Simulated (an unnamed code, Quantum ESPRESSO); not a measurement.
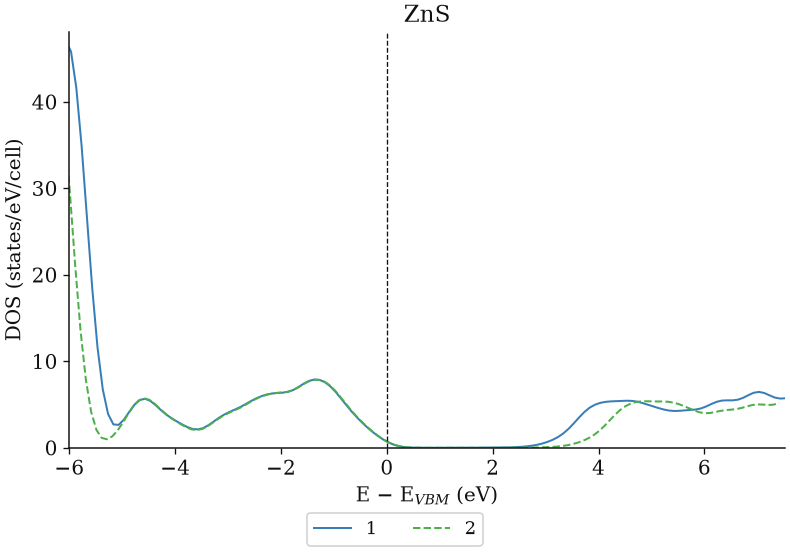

Total densities of states of ZnS, space group P6_3mc (No. 186), 8 atoms in the cell (a = 3.823 Å, c = 12.520 Å (hexagonal axes)), by two methods on the same cell. The DOS curves are built from the levels of the k mesh with Gaussians 0.55 eV wide, which also blur the band edges; ripples of that width can come from the mesh. Each is counted from its own valence-band top.

> Which curve is which? The methods: r2SCAN (Quantum ESPRESSO), PBEsol (unnamed code).

1 is PBEsol (unnamed code); 2 is r2SCAN (Quantum ESPRESSO). PBEsol (unnamed code) gives a gap of 1.99 eV and r2SCAN (Quantum ESPRESSO) gives a gap of 2.64 eV.

Settings. PBEsol (unnamed code): unnamed-code PAW, no spin polarisation, no spin-orbit coupling, 8×8×3 k mesh, 420 eV cutoff, Fermi-Dirac smearing of 0.05 eV (unnamed code). r2SCAN (Quantum ESPRESSO): SG15 PBE 1.2, no spin polarisation, no spin-orbit coupling, 8×8×3 k mesh, 952 eV cutoff, Fermi-Dirac smearing of 0.05 eV (Quantum ESPRESSO).

Gaps are the smallest over all k points computed. The two runs differ in program as well. LDA, GGA and most meta-GGA functionals understate gaps. PBEsol (unnamed code): the PAW data sets were made with another functional. r2SCAN (Quantum ESPRESSO): the potentials were made for another functional.

Wall time with 8 atoms in the input: PBEsol band structure in the unnamed code, 43 s on 2 threads of Arm Neoverse V2. The hosts were shared, so the times are rough. The unnamed code was a development build. The version of Quantum ESPRESSO was 7.5.
